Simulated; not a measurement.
## Run report: TiO$_{2}$, phonon calculation (part 2 of 2)

Continued. System: TiO$_{2}$ (C2/m, 12 atoms in the cell). Method: DFT, PBEsol, plane waves, PAW, no spin polarisation; cutoff 420 eV, 6×6×4 k-mesh, fixed occupations. The structure derives from a Materials Project entry. The geometry comes from this level: PBEsol.

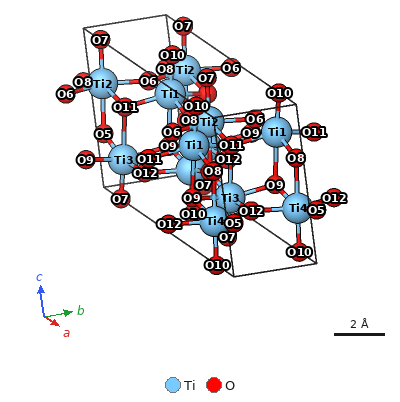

Fig. 1: The structure (ball-and-stick view of the cell 2 times as large as that of the calculation, set on its symmetry axes, seen slightly off an axis; bonded neighbours outside the cell are drawn too; atoms are numbered from 1 in the order of the input). An atom can appear more than once, as a periodic image.

Output, continued
```
  k-point 75: bands = ["-49.2659", "-49.2541", "-49.1622", "-49.1538", "-25.8075", "-25.7404", "-25.7036", "-25.6706", "-25.6388", "-25.6269", "-25.6141", "-25.6125", "-25.5545", "-25.5338", "-25.5172", "-25.4908", "-10.6869", "-10.3526", "-9.8095", "-9.8077", "-9.7155", "-9.4872", "-9.1885", "-9.1712", "2.2880", "2.3471", "2.4784", "2.5911", "2.7335", "2.9826", "3.0158", "3.6842", "3.7966", "3.9165", "4.4127", "4.4494", "4.6839", "4.6875", "4.9764", "5.2192", "5.2223", "5.2313", "5.3002", "5.3283", "5.5497", "6.0814", "6.2264", "6.2652", "9.5514", "9.6838", "9.8202", "9.9823", "10.0390", "10.1257", "10.8594", "11.1203", "11.1707", "11.1964", "11.7230", "11.8470"]
--- Phonons (Γ-DFPT): 18 representative perturbations + reference (Σ response iterations 101) ---
  k mesh reduced under 1 symmetry operation, with k and −k counted as one. Each operation leaves every solved perturbation unchanged. A smaller set is not considered because the run solves the response to a homogeneous field
  ASR residual: 1.889e-4 → 0.000e0 eV/Å²; symmetrization residual: 9.666e-10 eV/Å²
  ASR residual per site (eV/Å²): 1.29e-4 1.86e-4 1.29e-4 1.86e-4 1.17e-4 7.98e-5 1.89e-4 1.17e-4 6.38e-5 1.89e-4 6.38e-5 7.98e-5
  Γ frequencies (cm⁻¹): 0.00 0.00 0.00 119.32 139.95 152.85 168.15 183.87 185.79 217.98 221.29 243.90 247.26 264.08 271.32 276.54 279.91 306.96 348.52 364.02 373.05 386.14 388.74 427.85 431.02 433.07 456.74 469.06 500.67 541.97 592.21 623.34 639.09 696.91 824.08 835.09
  ε∞ (high-frequency dielectric tensor):
        5.904723     0.000000     0.053105
        0.000000     6.123138     0.000000
        0.053105     0.000000     6.202468
  ε⁰ (static dielectric tensor: ions relaxed, cell fixed):
       27.557673     0.000000    -0.356987
        0.000000    34.544223    -0.000000
       -0.356987    -0.000000    33.518164
  ε⁰ − ε∞ (ionic part):
       21.652950     0.000000    -0.410092
        0.000000    28.421085    -0.000000
       -0.410092    -0.000000    27.315696
  softest optical mode at Γ: 119.32 cm⁻¹; the repairs (sum rule, projections) moved no ω² at Γ by more than (1.88 cm⁻¹)²
  Born effective charges Z* (e; rows j = field, columns β = displacement):
    site 0:
         5.86362    0.00000   -0.55036
         0.00000    5.43293    0.00000
        -0.26886    0.00000    5.88578
    site 1:
         5.52260    0.00000    0.72578
         0.00000    6.44232    0.00000
         0.38740    0.00000    6.44388
    site 2:
         5.86362    0.00000   -0.55036
         0.00000    5.43293    0.00000
        -0.26886    0.00000    5.88578
    site 3:
         5.52260    0.00000    0.72578
         0.00000    6.44232    0.00000
         0.38740    0.00000    6.44388
    site 4:
        -5.60567    0.00000   -0.07185
         0.00000   -0.99971    0.00000
        -0.03080    0.00000   -2.82888
    site 5:
        -2.60452    0.00000   -0.08164
         0.00000   -5.37439    0.00000
        -0.02678    0.00000   -1.18645
    site 6:
        -0.89725    0.00000   -0.09146
         0.00000   -0.98631    0.00000
        -0.13431    0.00000   -6.30875
    site 7:
        -5.60567    0.00000   -0.07185
         0.00000   -0.99971    0.00000
        -0.03080    0.00000   -2.82888
    site 8:
        -2.27878    0.00000    0.06954
         0.00000   -4.51484    0.00000
         0.07335    0.00000   -2.00558
    site 9:
        -0.89725    0.00000   -0.09146
         0.00000   -0.98631    0.00000
        -0.13431    0.00000   -6.30875
    site 10:
        -2.27878    0.00000    0.06954
         0.00000   -4.51484    0.00000
         0.07335    0.00000   -2.00558
    site 11:
        -2.60452    0.00000   -0.08164
         0.00000   -5.37439    0.00000
        -0.02678    0.00000   -1.18645
  Z* charge neutrality: 3.125e-2 e pre-enforcement
  solved inside a basis spanned on kpoints, on 6×6×4 k-points, its susceptibility summed on 8×8×6: ε∞ is read to err by 3.2e-2, Z* by 3.3e-2 e (field_mesh: kpoints solves on kpoints); Z* is corrected for what the basis lacks
  optical modes at Γ without the LO–TO term, one row a degenerate level:
      ω (cm⁻¹)  modes    IR ((D/Å)²/amu)
        119.32      1             0.0000
        139.95      1             0.0000
        152.85      1             0.0000
        168.15      1             5.7188
        183.87      1             0.0000
        185.79      1             0.0000
        217.98      1            10.7021
        221.29      1             0.0000
        243.90      1             0.0000
        247.26      1            26.6533
        264.08      1            29.1114
        271.32      1            94.0211
        276.54      1            24.6654
        279.91      1             0.0000
        306.96      1            50.1922
        348.52      1             0.0000
        364.02      1             0.0000
        373.05      1            15.4669
        386.14      1            76.9877
        388.74      1             0.0000
        427.85      1             0.0000
        431.02      1           154.6300
        433.07      1             0.2667
        456.74      1             0.0000
        469.06      1             0.0000
        500.67      1            10.1995
        541.97      1             0.0000
        592.21      1             0.1246
        623.34      1             0.0000
        639.09      1             0.0000
        696.91      1            45.3679
        824.08      1            90.2657
        835.09      1             0.0000
  optical modes at Γ + LO–TO along q̂ = [1.0000, 0.0000, 0.0000]:
      ω (cm⁻¹)  modes    IR ((D/Å)²/amu)
        119.32      1             0.0000
        139.95      1             0.0000
        152.85      1             0.0000
        168.15      1             5.7188
        183.87      1             0.0000
        185.79      1             0.0000
        221.29      1             0.0000
        225.06      1             3.6177
        243.90      1             0.0000
        247.26      1            26.6533
        264.08      1            29.1114
        271.65      1            79.8054
        279.91      1             0.0000
        284.76      1            32.1167
        329.74      1             9.7420
        348.52      1             0.0000
        364.02      1             0.0000
        374.69      1             3.2723
        388.74      1             0.0000
        427.85      1             0.0000
        431.02      1           154.6300
        433.02      1             0.1489
        456.74      1             0.0000
        469.06      1             0.0000
        492.08      1             7.1207
        541.97      1             0.0000
        592.21      1             0.1246
        593.10      1            27.9875
        623.34      1             0.0000
        639.09      1             0.0000
        822.53      1            96.4830
        835.09      1             0.0000
        870.10      1           157.8409
  optical modes at Γ + LO–TO along q̂ = [0.0000, 1.0000, 0.0000]:
      ω (cm⁻¹)  modes    IR ((D/Å)²/amu)
        119.32      1             0.0000
        139.95      1             0.0000
        152.85      1             0.0000
        173.73      1             0.1019
        183.87      1             0.0000
        185.79      1             0.0000
        217.98      1            10.7021
        221.29      1             0.0000
        243.90      1             0.0000
        254.47      1             0.0514
        271.32      1            94.0211
        276.54      1            24.6654
        279.91      1             0.0000
        306.70      1             1.7701
        306.96      1            50.1922
        348.52      1             0.0000
        364.02      1             0.0000
        373.05      1            15.4669
        386.14      1            76.9877
        388.74      1             0.0000
        427.85      1             0.0000
        433.07      1             0.2667
        456.74      1             0.0000
        469.06      1             0.0000
        500.67      1            10.1995
        541.97      1             0.0000
        592.06      1             0.0371
        623.34      1             0.0000
        639.09      1             0.0000
        696.91      1            45.3679
        824.08      1            90.2657
        829.22      1           214.2776
        835.09      1             0.0000
  optical modes at Γ + LO–TO along q̂ = [0.0000, 0.0000, 1.0000]:
      ω (cm⁻¹)  modes    IR ((D/Å)²/amu)
        119.32      1             0.0000
        139.95      1             0.0000
        152.85      1             0.0000
        168.15      1             5.7188
        183.87      1             0.0000
        185.79      1             0.0000
        218.85      1             9.4684
        221.29      1             0.0000
        243.90      1             0.0000
        247.26      1            26.6533
        264.08      1            29.1114
        276.12      1            11.9169
        279.91      1             0.0000
        300.75      1            33.7152
        348.52      1             0.0000
        364.02      1             0.0000
        368.18      1            16.9501
        385.64      1            69.4581
        388.74      1             0.0000
        427.85      1             0.0000
        431.02      1           154.6300
        432.69      1             0.0972
        456.74      1             0.0000
        469.06      1             0.0000
        482.29      1            19.0137
        541.97      1             0.0000
        547.09      1            32.6890
        592.21      1             0.1246
        623.34      1             0.0000
        639.09      1             0.0000
        702.65      1            42.0555
        835.09      1             0.0000
       1011.33      1           182.7712
--- Phonons (arbitrary-q DFPT): 1 explicit q-point ---
  q = [0, 0, 0] (of the zone-centre solve; hermiticity 6.00e-11, symmetrization 4.59e-14): -0.00 -0.00 0.00 119.32 139.95 152.85 168.15 183.87 185.79 217.98 221.29 243.90 247.26 264.08 271.32 276.54 279.91 306.96 348.52 364.02 373.05 386.14 388.74 427.85 431.02 433.07 456.74 469.06 500.67 541.97 592.21 623.34 639.09 696.91 824.08 835.09
  sum rule: each row above includes the acoustic sum rule's correction from the zone centre's row sums; it moved no ω² by more than (1.81 cm⁻¹)²
```

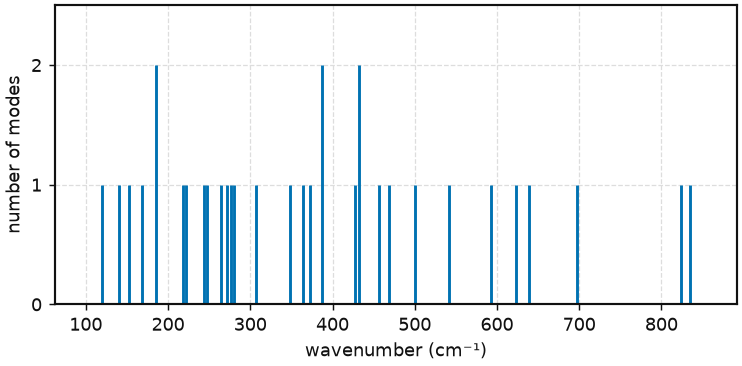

Fig. 2: Optical phonons at the zone centre (no LO–TO term); neighbouring modes closer than 3 cm⁻¹ are counted in one stick. 33 modes from 119 to 835 cm⁻¹, none imaginary.

This output came from the following input.

The input
```yaml
crystal:
  lattice:
    - [6.0798008603, -1.865070347, -0.0002547749]
    - [6.0798008603, 1.865070347, -0.0002547749]
    - [-1.9054748062, 0.0, 6.2487351525]
  atoms:
    - { symbol: Ti, position: [0.8049362907, 0.8049362907, 0.7163393823] }
    - { symbol: Ti, position: [0.1009354975, 0.1009354975, 0.708531153] }
    - { symbol: Ti, position: [0.1950637093, 0.1950637093, 0.2836606177] }
    - { symbol: Ti, position: [0.8990645025, 0.8990645025, 0.291468847] }
    - { symbol: O, position: [0.0582851038, 0.0582851038, 0.3699245989] }
    - { symbol: O, position: [0.638242995, 0.638242995, 0.7051238965] }
    - { symbol: O, position: [0.133714135, 0.133714135, 0.0034534206] }
    - { symbol: O, position: [0.9417148962, 0.9417148962, 0.6300754011] }
    - { symbol: O, position: [0.7361957627, 0.7361957627, 0.3481794391] }
    - { symbol: O, position: [0.866285865, 0.866285865, 0.9965465794] }
    - { symbol: O, position: [0.2638042373, 0.2638042373, 0.6518205609] }
    - { symbol: O, position: [0.361757005, 0.361757005, 0.2948761035] }
kpoints:
  mp_grid: { grid: [6, 6, 4] }
hamiltonian:
  xc: pbesol
scf:
  occupations: { method: fixed }
phonons:
  method: dfpt
  dielectric: true
  qpoints: [[0, 0, 0]]
  rigid_motions: translations
```

Summary

- outcome: converged
- space group (tolerance 0.01 Å): C2/m (12)
- electrons treated: 96
- free energy: −14399.4501 eV
- Fermi energy: 6.452 eV
- gap on the k-point mesh: 2.82 eV
- ε∞ (xx, yy, zz): 5.90, 6.12, 6.20
- Born charges (mean of the diagonal): Ti2, Ti4 (6.14 e); Ti1, Ti3 (5.73 e); O5, O8 (−3.14 e); O6, O12 (−3.06 e); O9, O11 (−2.93 e); O7, O10 (−2.73 e)
- hardware: 1 × NVIDIA H100 80GB HBM3, 2 threads of AMD EPYC (Zen 3), 264 GiB of memory available, shared host
- wall time: 2.9 min (CPU time 4.9 min)
- peak memory: 3.9 GiB
